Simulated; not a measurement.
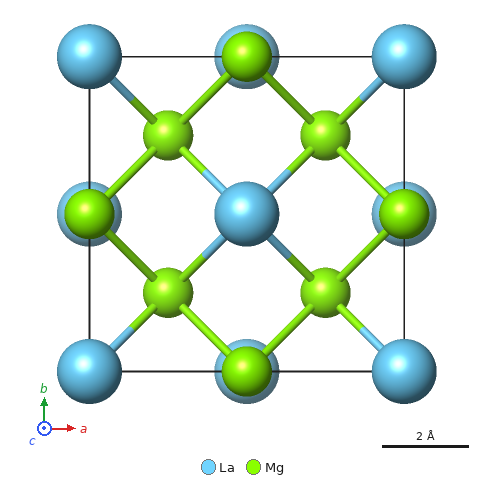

Crystal structure, ball-and-stick style, seen along the c axis. The wireframe shows the conventional unit cell.

Edges and angles: a = 7.340 Å, b = 7.340 Å, c = 7.340 Å, α = 90.00°, β = 90.00°, γ = 90.00°.

The composition is LaMg$_{3}$.

Give the crystal system and centring.

Face-centred cubic.

Does the bonding give isolated units, chains, sheets or a framework?

The bonds build a three-dimensional framework.

Its origin is a structure as deposited in the Crystallography Open Database. The cell was then strained or its atoms displaced on purpose. It went into a calculation with the program.

The run behind this (4 atoms in its input) took 7 s on one thread of Arm Neoverse V1, with a peak memory of 0.43 GiB. The host was shared, and the program was a development build.
